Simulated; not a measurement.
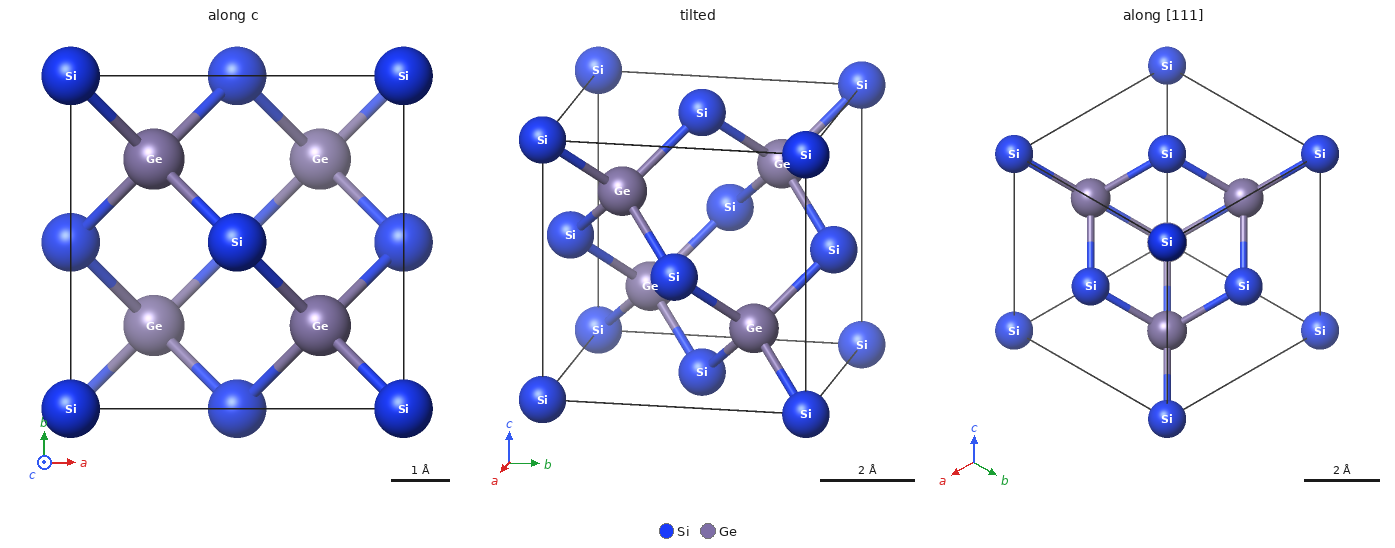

A ball-and-stick rendering, viewed along the c axis, slightly off an axis and along [111]. The lines enclose the conventional unit cell; boundary atoms appear with their images.

Question: Work out the formula from the picture.

Answer: SiGe. The cell holds 4 Si, 4 Ge, counting shared atoms by their share.

Question: Identify the Bravais lattice.

Answer: Face-centred cubic.

Question: What is the Hermann-Mauguin symbol of the space group?

Answer: F-43m (No. 216), with Si on 4a and Ge on 4c.

Question: Structure type?

Answer: Zinc blende (sphalerite type).

Question: What is the coordination of Ge?

Answer: Each Ge has four Si in a tetrahedral arrangement at about 2.5 Å.

Question: How do the bonded atoms link up through the crystal?

Answer: The bonds build a three-dimensional framework.

The structure was taken from a structure listed in the Materials Project. The cell was then strained or its atoms displaced on purpose. It was the input of a calculation with the program.

At this level of theory the cell isn't at rest (stretched, at -6 GPa), so its distances can differ from those at equilibrium, the more so the softer the solid.

The PBE single point behind this (2 atoms in its input) took 2 s on one thread of Arm Neoverse V1. Launch command: `dft run input.yaml --threads 1 --pin off --max-ram 2560MiB --backend cpu --events-out ev --progress --plain --runs-dir out`. The host was shared with other jobs. The program was a development build.
